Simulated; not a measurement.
```cif
data_structure
_symmetry_space_group_name_H-M 'P 1'
_symmetry_Int_Tables_number 1
_cell_length_a 5.0325
_cell_length_b 5.0325
_cell_length_c 5.0325
_cell_angle_alpha 89.969
_cell_angle_beta 89.969
_cell_angle_gamma 89.969
_cell_volume 127.45
loop_
_atom_site_label
_atom_site_type_symbol
_atom_site_fract_x
_atom_site_fract_y
_atom_site_fract_z
_atom_site_occupancy
Sn1 Sn 0.86457 0.86443 0.86450 1
Sn2 Sn 0.36145 0.36810 0.86484 1
Sn3 Sn 0.36807 0.86486 0.36147 1
Sn4 Sn 0.86481 0.36148 0.36807 1
O1 O 0.13368 0.57317 0.57495 1
O2 O 0.58923 0.16279 0.58745 1
O3 O 0.60180 0.56060 0.14824 1
O4 O 0.61744 0.65949 0.63847 1
O5 O 0.13452 0.16277 0.14865 1
O6 O 0.10351 0.07844 0.63887 1
O7 O 0.11996 0.65942 0.08264 1
O8 O 0.61831 0.06198 0.09931 1
```

Space group P1; a point of a scan over the structure, not its minimum; a structure from a database of computed crystals, not necessarily the ambient phase; not relaxed (largest force 0.5 eV/Å); PAW files of the earlier set (soft_1).

Level of theory: DFT LDA+D3(BJ), scalar-relativistic, plane waves, PAW.

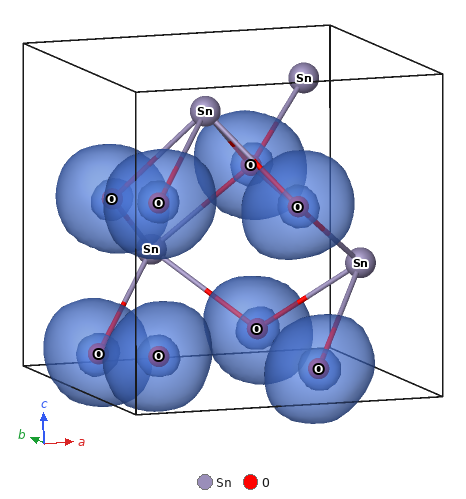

SnO$_{2}$. Isosurface of the ELF at 0.65 (blue), seen slightly off an axis. Core shells and regions of very low density are left out. Sticks mark near contacts.

In a PAW calculation such maps are meaningful between the atoms, not at the nuclei.

**What do the ELF domains correspond to?**

At this value the surface marks out eight regions wrapped around O (the valence shell of each), counted in one cell of 12 atoms. Regions shared between cells count once. Profiles from the grid: Sn–O (1.97 Å): the ELF peaks at about 0.80 in the valence shell of O, 0.6 Å from its nucleus, and is about 0.30 at the midpoint. Sn–O (2.01 Å): the ELF peaks at about 0.80 in the valence shell of O, 0.6 Å from its nucleus, and is about 0.30 at the midpoint (no localised pair shows between them).

**Does the calculation make it a metal, or give it a gap?**

It is gapped, with a Kohn–Sham gap of 1.0 eV on the k-point mesh (the band edges may lie off the mesh, which would make the gap smaller).

The LDA+D3(BJ) single point behind this (12 atoms in its input) took 19 s (wall time) on 4 threads of Intel Xeon 6975P-C (Granite Rapids), with a peak memory of 1.1 GiB. Launch command: `dft run input.yaml --threads 4 --pin off --max-ram 8192MiB --backend cpu --events-out ev --progress --plain --runs-dir out`. The host was shared with other jobs. The program was a development build.
